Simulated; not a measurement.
# Single-point calculation, with input and output: BN

System: BN (P1, 4 atoms in the cell).
Method: DFT, LDA, plane waves, PAW, no spin polarisation.

The structure derives from an entry of the Crystallography Open Database. Figures and captions count atoms from 1; the log counts them from 0 in places.

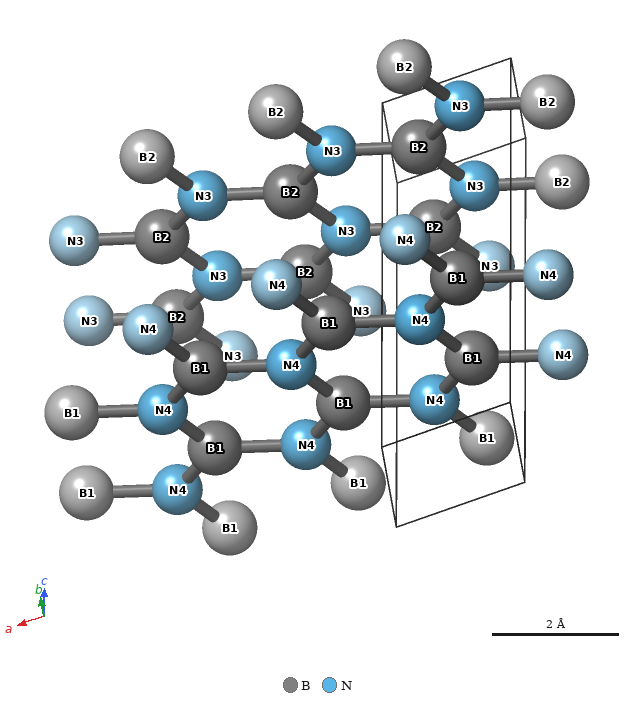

The structure (ball-and-stick view of the cell of the calculation, repeated 3 × 2 × 1, seen at an oblique angle; neighbours outside the cell are drawn fainter; atoms are numbered from 1 in the order of the input). Near neighbours in the crystal (not all of them lie inside the picture): B has 3 N at 1.40 to 1.49 Å; N has 3 B at 1.40 to 1.49 Å.

Summary:

```csv
quantity,value
outcome,converged
space group (tolerance 0.01 Å),P1 (1)
electrons treated,16
free energy,−1052.6061 eV
Fermi energy,6.815 eV
gap on the k-point mesh,3.92 eV
pressure,−2.07 GPa
largest force (length of the vector),2.262 eV/Å
hardware,"4 threads of Arm Neoverse V2, 24 GiB of memory available, shared host"
wall time,2 s (CPU time 7.6 s)
peak memory,0.41 GiB
```

Settings noted for this run: basis.ecutwfc set to 400 eV (from 420). These settings are looser than, or depart from, a standard set-up, so the numbers are not reference values for this system. Warnings of the run: the cutoff is below the recommended one.

Input:
```yaml
crystal:
  lattice:
    - [2.4874705166, 0.011940321, 0.0188291366]
    - [-1.233394637, 2.1665242619, -0.0237088463]
    - [0.049160834, -0.043094359, 6.4507731278]
  atoms:
    - { symbol: B, position: [0.3359159255, 0.6670978489, 0.2497603258] }
    - { symbol: B, position: [0.6760233782, 0.3424106221, 0.7506237684] }
    - { symbol: "N", position: [0.3200074422, 0.6567046683, 0.7500768434] }
    - { symbol: "N", position: [0.6680532541, 0.3337868607, 0.2495390624] }
basis:
  ecutwfc: "400 eV"
kpoints:
  mp_grid: { grid: [12, 12, 4] }
hamiltonian:
  xc: lda
scf:
  occupations: { method: gaussian, width: 0.05 }
output:
  forces: true
  eigenvalues: true
  stress: true
```

Launched with:
```bash
dft run input.yaml --threads 4 --pin off --max-ram 9216MiB --backend cpu --events-out ev --progress --plain --runs-dir out
```

Output:
```
Warning: basis.ecutwfc = 400 eV is below the records' recommended 420 eV, and the density's cutoff is lower with it unless basis.ecutrho_ratio is high enough to keep the records' density cutoff: compare with a run at a higher cutoff
Engine: dft, aarch64-unknown-linux-gnu
Pseudopotentials: kind: paw
Pseudopotential: B, paw, valence charge 3, recommended cutoff 420 eV (normal), B.paw
Pseudopotential: N, paw, valence charge 5, recommended cutoff 420 eV (normal), N.paw
Functional definition: SPW92
  exchange = slater_x
  correlation = pw_c
Crystal: 4 atoms, lattice volume = 34.856 Å³
Basis set: ecut = 400 eV, 623 PW (Γ)
Bands: 12, of which v1, the nominal top of the filled ones, is band 8 counted from 1 (7 counted from 0)
Symmetry: 1 space group operations
Space group: P1 (ITA 1), of the structure as read, at distance tolerance 3.3e-5 Å
k-points: 292 of 576 (time reversal used)
Non-local potential: B, projectors of the file, l = 0: 2, l = 1: 2, l = 2: 1
Non-local potential: N, projectors of the file, l = 0: 2, l = 1: 2, l = 2: 1
PAW form: soft (Blöchl's): semilocal exchange-correlation on the pseudo side does not see the compensation charge
PAW frozen core: B, regenerated for the run's functional, and the local potential with it (the file was generated under x = pbe(κ = 0.804, μ = 0.2195149727645171), c = pbe(β = 0.06672455060314922))
PAW frozen core: N, regenerated for the run's functional, and the local potential with it (the file was generated under x = pbe(κ = 0.804, μ = 0.2195149727645171), c = pbe(β = 0.06672455060314922))
PAW one-centre angular grid: B, 110 points (default); XC on 64 Gauss nodes
PAW one-centre angular grid: N, 110 points (default); XC on 64 Gauss nodes
Initial density: superposition of atomic densities (neutral atoms: chi_scale 0, normalization atom), corrected by the library's trained network
Initial wavefunctions: pseudopotential atomic-orbital guess
Functional: x = slater, c = lda
SCF iter   1: F=—  HF=-1052.612472 eV  |F-HF|=—  |Δ(HF+E_count)|=         —  Δρ=8.39e-3  dr2=2.28e-2  ethr=1.77e-3  ⟨swp⟩=6.5  Hψ=21022  notcnv=0
preconditioner: auto → none  [insulator: Δε(μ)=3.808 eV  Ē_g=15.657 eV  σ=0.050 eV  W_gap=1.00  n_scr=4 (ndim 8)  ℏωp=25.2 eV  f_vac=0.014  D(μ)=0.00/eV (n_scr^D=0)  ε∞_Penn≈3.6]
SCF iter   2: F=—  HF=-1052.606916 eV  |F-HF|=—  |Δ(HF+E_count)|=   5.56e-3  Δρ=3.97e-3  dr2=2.56e-3  ethr=1.42e-4  ⟨swp⟩=2.8  Hψ=9095  notcnv=0
SCF iter   3: F=—  HF=-1052.606180 eV  |F-HF|=—  |Δ(HF+E_count)|=   7.37e-4  Δρ=1.48e-3  dr2=3.32e-4  ethr=1.60e-5  ⟨swp⟩=2.3  Hψ=5715  notcnv=0
SCF iter   4: F=—  HF=-1052.606111 eV  |F-HF|=—  |Δ(HF+E_count)|=   6.87e-5  Δρ=2.16e-4  dr2=8.03e-6  ethr=2.07e-6  ⟨swp⟩=1.0  Hψ=3504  notcnv=0
SCF iter   5: F=—  HF=-1052.606112 eV  |F-HF|=—  |Δ(HF+E_count)|=   8.38e-7  Δρ=2.13e-5  dr2=1.10e-7  ethr=5.02e-8  ⟨swp⟩=2.3  Hψ=5838  notcnv=0
SCF iter   6: F=-1052.606112 eV  HF=-1052.606112 eV  |F-HF|=3.51e-8  |Δ(HF+E_count)|=   8.96e-9  Δρ=7.84e-6  dr2=4.37e-8  ethr=6.25e-10  ⟨swp⟩=4.8  Hψ=13764  notcnv=0
SCF 1 converged in 6 iterations: F = -1052.606112 eV  dr2 = 4.37e-8
  greatest PAW one-centre occupation: 0.792 electrons in one spin orbital (limit 2), on the N atom at site 2 (counted from 0), in its partial waves of l = 0
SCF converged after 6 iterations
Free energy (F): -1052.606112 eV
Harris-Foulkes:  -1052.606112 eV  (|F-HF|=3.51e-8)
Internal energy: -1052.606112 eV  (E = F + TS)
E sigma→0 (E₀):  -1052.606112 eV
Fermi energy:    6.815013 eV
--- Per-component energies (eV) ---
  E_band       = -36.247902
  E_kinetic    = 366.816196
  E_local      = -667.938259  (includes V_loc(G=0)·N_el)
  E_nonlocal   = 119.739829
  E_hartree    = 210.670345
  E_xc         = -182.357493
  E_vxc        = -227.410804  (∫ρ·V_xc dr)
  E_paw        = -383.538082  (= ΣΔE_a)
  E_vpaw       = -48.794904  (= ΣTr[D̂ρ^β])
  E_aug_tail   = 0.000171  (compensation charges beyond the density's cutoff)
  E_ewald      = -516.250576
  E_core_change = 0.251757  (= ΣΔE_core)
  E_smearing   = -0.000000  (= −TS)
  E_closure    = -0.000000  (closes the sum)
  Σ components = -1052.606112   (vs F -1052.606112, Δ=0.00e0)
--- Forces (eV/Å), atoms counted from 1 ---
  atom   1  B     -0.25523430     0.11212716    -0.01775456
  atom   2  B     -1.42136139    -1.75568462    -0.04593613
  atom   3  N      1.42174874     1.75924384     0.04336503
  atom   4  N      0.25485033    -0.11568909     0.02032465
  max |Σ_I F_I| component: 3.39e-6 eV/Å
--- Stress (GPa, compression-positive) ---
        2.339427      -1.661112      -0.089972
       -1.661112      -8.704402       0.083644
       -0.089972       0.083644       0.147530
  P = ⅓ Tr σ = -2.0725 GPa (-20.725 kbar)
--- Band table (eV; the first three rows and the last of 292) ---
  k-point 0: bands = ["-12.8556", "-12.4666", "-1.6846", "0.8388", "2.8992", "3.4822", "3.5327", "4.1261", "9.9698", "15.2259", "15.4930", "16.2166"]
  k-point 1: bands = ["-12.8025", "-12.5278", "-1.3801", "0.3722", "2.9000", "3.4827", "3.5324", "4.1258", "10.7493", "14.3785", "15.5203", "16.2157"]
  k-point 2: bands = ["-12.6716", "-12.6669", "-0.5878", "-0.5709", "2.9003", "3.4830", "3.5315", "4.1252", "12.5414", "12.5486", "15.5268", "16.2147"]
  k-point 291: bands = ["-9.4880", "-9.4687", "-4.0335", "-3.9977", "0.5581", "0.5717", "3.8783", "3.9800", "9.3238", "9.5617", "14.4509", "14.5812"]
```
